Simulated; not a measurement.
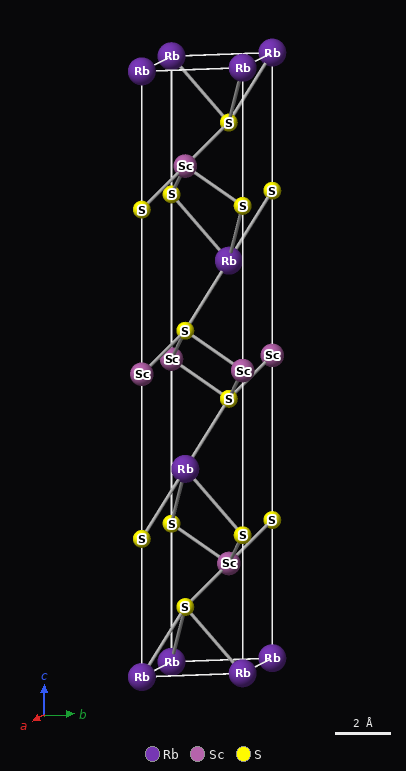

Structure drawing (ball-and-stick), viewed slightly off an axis. Thin lines show the conventional unit cell, with boundary atoms drawn in all their periodic places. Cell: a = 3.79 Å, b = 3.79 Å, c = 22.42 Å, α = 90.00°, β = 90.00°, γ = 120.00°.

Origin: a measured structure from the Crystallography Open Database, scaled to 96.9 % of the listed volume; unrelaxed. The program was used for an electronic-structure calculation on it.

### What can be read from this drawing?

It has the composition RbScS2. It belongs to space group R-3m (No. 166) and has a rhombohedral (trigonal R) lattice. In the cell are 3 Rb, 3 Sc, 6 S, which makes 3 formula units. Rb is coordinated by six S at about 3.2 Å. The neighbours of Sc are six S in an octahedral arrangement at about 2.6 Å. S is linked to three Rb and three Sc in a distorted octahedral arrangement (about 3.2 Å to Rb, 2.6 Å to Sc). With all bonds counted the structure is a three-dimensional framework. Leaving out the bonds to Rb, what remains is ScS2 layers parallel to (001).

Results below were computed with DFT, PAW plane waves, PBE; the settings were plane waves to 420 eV, k-points about 0.24 Å⁻¹ apart, Fermi-Dirac smearing of 0.017 eV, no spin polarisation.

### Is it conducting or gapped at this level?

A semiconductor at this level, with a gap of 1.70 eV on the k-mesh.

### What charge does Bader's analysis assign to each element?

Rb +0.77 e; Sc +1.80 e; S -1.28 e.

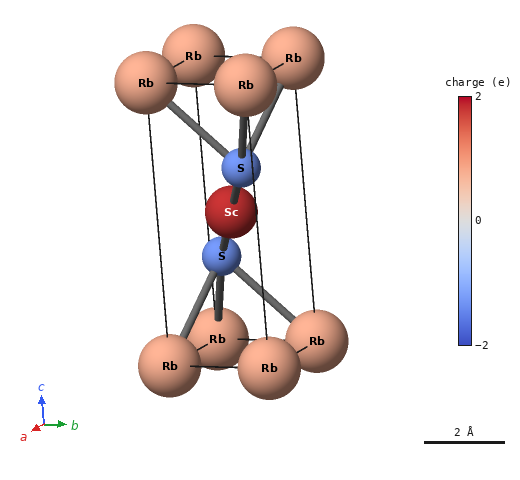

The atoms coloured by those charges. The run's cell of 4 atoms is drawn in a reduced setting, so axes and origin can differ from the first picture.

### Is this an equilibrium geometry for the method given?

No. The largest force is 0.19 eV/Å, on S. The pressure is 3.5 GPa, so the cell would expand.

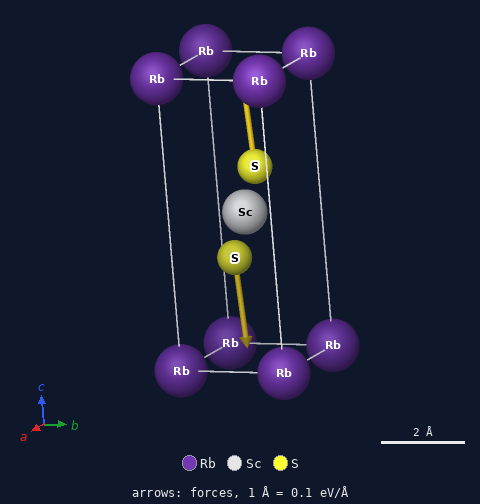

The forces as arrows. The run's cell of 4 atoms is drawn in a reduced setting, so axes and origin can differ from the first picture.

The run behind this (4 atoms in its input) took 37 s on one thread (processor not recorded). The program was a development build.
